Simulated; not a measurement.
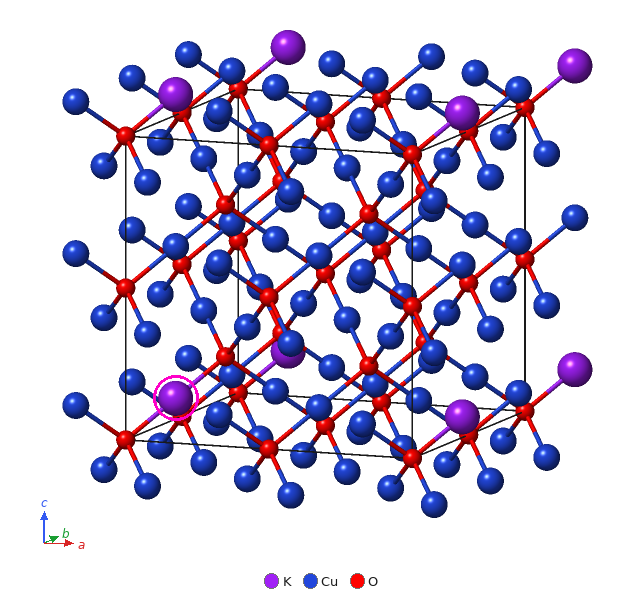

Shown here is a ball-and-stick view of the crystal, taken slightly off an axis. The simulation cell is outlined; an atom on or near a face, edge or corner is repeated at each equivalent position. Outside the box, the atoms bonded to those within are drawn.

The composition is KCu₃₁O₁₆.

> State the coordination numbers.

By the bonds in the drawing, the coordination numbers are K 2, Cu 2 and O 4.

> Which atom does the ring mark, and what are its neighbours?

It is the only potassium atom in the cell, bonded to two O in a linear arrangement.

Its origin is a structure as deposited in the Crystallography Open Database, repeated into a supercell with a point defect put in. Earlier steps of the study, as a rule a relaxation of our own, may have changed the cell and positions, so they can lie some per cent off the listed ones. It went into a calculation with the program.

At this level of theory the run's own cell isn't at rest (compressed, at 7 GPa and force components up to 5.2 eV/Å), so its distances can differ from those at equilibrium, the more so the softer the solid.

Cost: the run behind this (48 atoms in its input) took 56 s of wall time on 4 threads of Arm Neoverse V1, with a peak memory of 4.2 GiB. Command: `dft run input.yaml --threads 4 --pin off --max-ram 8192MiB --backend cpu --events-out ev --progress --plain --runs-dir out`. The host was shared, and the program was a development build.
